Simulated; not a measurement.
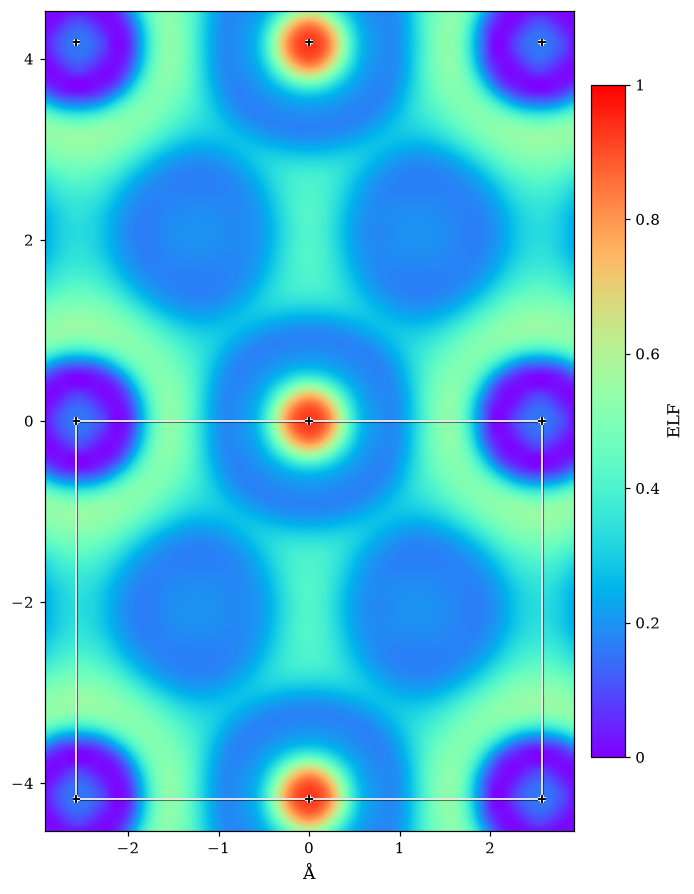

The ELF on a plane through atoms (crosses mark nuclei in the plane).

The calculation used DFT PBEsol, scalar-relativistic, plane waves, PAW.

Candidates:
A. AlP, a = 5.47 Å, b = 5.47 Å, c = 5.47 Å, α = 90.00°, β = 90.00°, γ = 90.00°. Space group F-43m.
B. AlCu3, a = 5.14 Å, b = 5.14 Å, c = 4.18 Å, α = 90.00°, β = 90.00°, γ = 120.00°. Space group P6₃/mmc; a cell that goes back to a database of computed crystals (as listed there, or changed since), not necessarily the ambient phase; computed without spin polarisation.

**Which candidate gave the map?**

Candidate B: AlCu3 on the (010) plane of the conventional cell, which holds Al and Cu. Al–Cu (2.57 Å): the ELF is about 0.40 at the midpoint.

Run times: of two timed runs behind this (PBEsol cell relaxation), the shorter took 11 s of wall time and the longer 78 s, on 1 to 2 threads of Arm Neoverse N1 or Intel Xeon Platinum 8488C (Sapphire Rapids). Shared hosts; development build.
